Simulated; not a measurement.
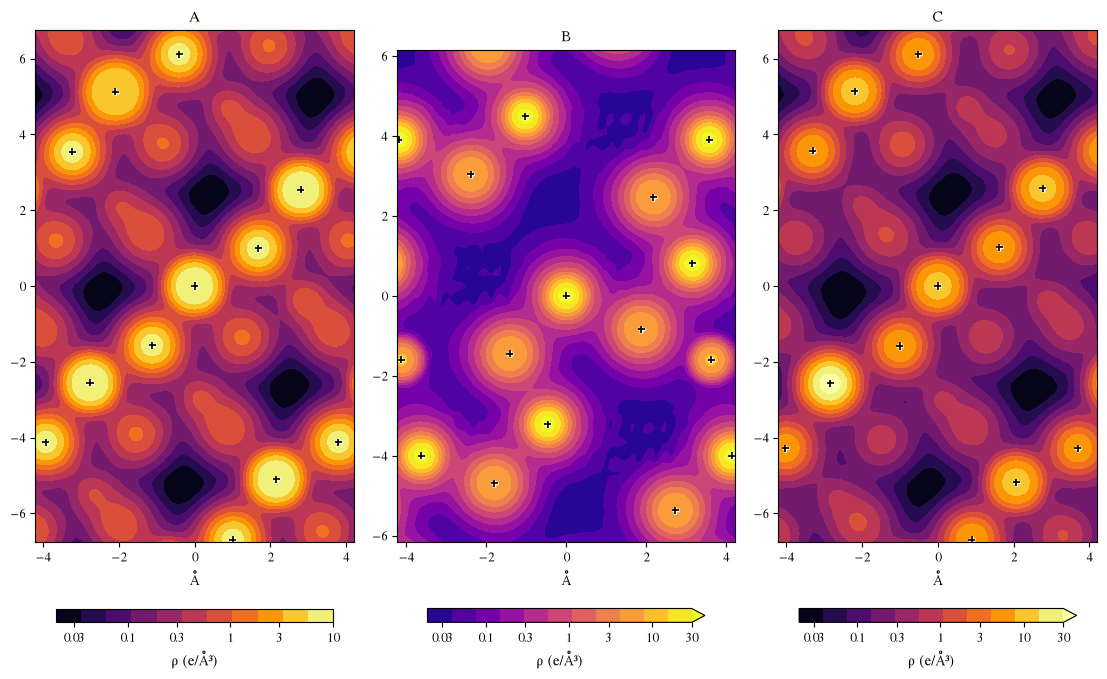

The valence electron density of 3 systems, each on a plane through atoms (crosses mark nuclei in the plane).

All numbers below come from DFT PBE, scalar-relativistic, plane waves, PAW.

System 1: LiZn₁₈O₁₈ (cell charge +1, with a compensating background) (cell with a defect), the (101̄) plane of the calculation cell. 

```xyz
37
Lattice="0.0000 -5.6801 -5.2932 -4.9191 2.8400 -5.2932 4.9191 2.8400 -5.2932" Properties=species:S:1:pos:R:3 pbc="T T T"
Zn    0.0092   -1.9228   -2.6668
Zn   -1.6608    0.9699   -2.6669
Zn   -1.6201    0.9445   -7.9645
Zn    1.6383    0.9467   -7.9634
Zn    1.6789    0.9697   -2.6677
Zn   -3.1739   -1.8327   -7.8535
Zn    0.0096   -1.8752   -7.9640
Zn    0.0081    3.6794   -7.8557
Zn    3.1914   -1.8327   -7.8547
Zn   -1.6244   -0.9383   -5.2572
Zn   -3.1842    1.8486   -5.4132
Zn    1.6421   -0.9375   -5.2574
Zn    0.0071    1.9128  -10.5897
Zn    0.0090    1.8921   -5.2572
Zn    0.0088   -3.6823   -5.4120
Zn   -1.6441   -0.9498  -10.5900
Zn    3.2034    1.8508   -5.4123
Zn    1.6593   -0.9494  -10.5890
O     0.0091    3.8094  -11.2309
O     3.3030   -1.8955  -11.2315
O    -1.5827    0.9239   -5.9583
O     1.6023    0.9250   -5.9567
O    -3.2866   -1.8975  -11.2319
O     1.6561    0.9569  -11.1927
O     0.0087   -1.8330   -5.9577
O     0.0082   -1.8972  -11.1943
O    -1.6395    0.9560  -11.1928
O     3.2901    1.8998   -8.5563
O     1.5774   -0.9009  -13.9181
O    -3.2708    1.8994   -8.5564
O     0.0084    1.8801   -8.5980
O     0.0091   -3.7822   -8.5562
O     0.0098    1.8161  -13.9181
O    -1.6157   -0.9336   -8.5976
O    -1.5590   -0.8996  -13.9181
O     1.6335   -0.9318   -8.5973
Li    0.0108    0.0051  -14.5574
```

System 2: LuTi₉O₂₀ (cell charge −1, with a compensating background) (cell with a defect), the (101) plane of the calculation cell. Computed without spin polarisation.

System 3: Ti₉NbO₂₀ (cell charge +1, with a compensating background) (cell with a defect), the (101) plane of the calculation cell. Computed without spin polarisation.

```
Nb Ti O
1.0
    -1.89960   -5.69880    4.84887
    -5.69880    1.89960   -4.84887
     5.69880   -1.89960   -4.84887
Nb Ti O
1 9 20
Cartesian
  -1.8996 -1.8996 -4.8489
  -5.6793 1.8652 -4.8475
  1.9340 -1.8802 -4.8502
  -3.8187 -3.7648 0.0014
  -0.0344 -3.8186 -0.0014
  1.8642 -3.7870 -2.4619
  -1.8874 0.0354 -2.3870
  0.0353 -1.9118 -7.3108
  0.0000 -5.6988 2.4244
  -1.9118 -3.8346 -2.3869
  1.8891 -3.7987 -0.4356
  3.8050 -1.8905 -5.2610
  0.0105 -1.9001 -5.2844
  -5.6988 -3.7992 -0.4141
  -1.9054 -3.8083 -0.4122
  -1.8996 -1.8996 -2.8223
  0.0021 -0.0071 -7.6939
  1.8968 -1.8946 -2.8553
  1.8975 -5.6917 -2.8450
  -5.6961 -1.9046 -2.8552
  1.8905 -3.7934 -4.4367
  -1.8991 0.0105 -4.4133
  0.0091 -1.9054 0.4122
  0.0000 -5.6988 0.4141
  -1.9001 -3.8097 -4.4133
  3.7992 -3.7992 -2.0265
  -1.8946 -5.6960 2.8552
  -3.7921 0.0021 -2.0038
  -3.8042 -3.8020 -1.9936
  -0.0071 -3.8013 -2.0038
```

> Match each panel to its system.

Panel A is system 3, Ti₉NbO₂₀: the plane holds Nb, Ti and O. Ti–O (1.93 Å): the density is about 0.76 e/Å³ at the midpoint. Panel B is system 1, LiZn₁₈O₁₈: the plane holds Zn, O and Li. Li–O (1.92 Å): ρ is about 0.41 e/Å³ halfway. Panel C is system 2, LuTi₉O₂₀: the plane holds Lu, Ti and O. Ti–O (1.88 Å): ρ is about 0.87 e/Å³ halfway.

Run times: 3 timed runs behind this (PBE relaxation; inputs of 30 to 37 atoms) needed 16 to 59 s of wall time each, on 8 threads of Arm Neoverse V1. Launch command: `dft run input.yaml --threads 8 --pin off --max-ram 16384MiB --backend cpu --events-out ev --progress --plain --runs-dir out`. The hosts were shared, so the times are rough. The program was a development build.
